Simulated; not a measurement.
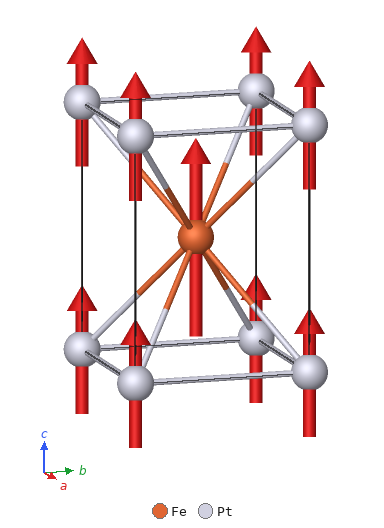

A ball-and-stick rendering, viewed slightly off an axis. The simulation cell is drawn as a box. Arrows are the site magnetic moments above 0.25 μB; longer means larger, and red and blue are up and down (without spin-orbit coupling the axis itself is arbitrary).

This is the state reached for FePt. Computational set-up: DFT PBEsol, scalar-relativistic, plane waves, PAW, plane-wave cutoff 420 eV, k-grid 22×22×16, Gaussian smearing of 0.15 eV, collinear spins.

> Classify the order and state the moments.

Ferromagnetic (within this cell). Site moments: 1 Fe +2.8 μB and 1 Pt +0.4 μB. The net spin moment of the whole cell is 3.1 μB.

It goes back to a structure as deposited in the Crystallography Open Database. The cell was then strained or its atoms displaced on purpose. The program was used for an electronic-structure calculation on it.

At this level of theory the cell isn't at rest (compressed, at 8 GPa), so its distances can differ from those at equilibrium, the more so the softer the solid, and its magnetic state may change on relaxation.

The PBEsol single point behind this (2 atoms in its input) took 80 s (wall time) on one thread of Intel Xeon 6975P-C (Granite Rapids), with a peak memory of 1.3 GiB. Command: `dft run input.yaml --threads 1 --pin off --max-ram 2560MiB --backend cpu --events-out ev --progress --plain --runs-dir out`. The host was shared with other jobs. The program was a development build.
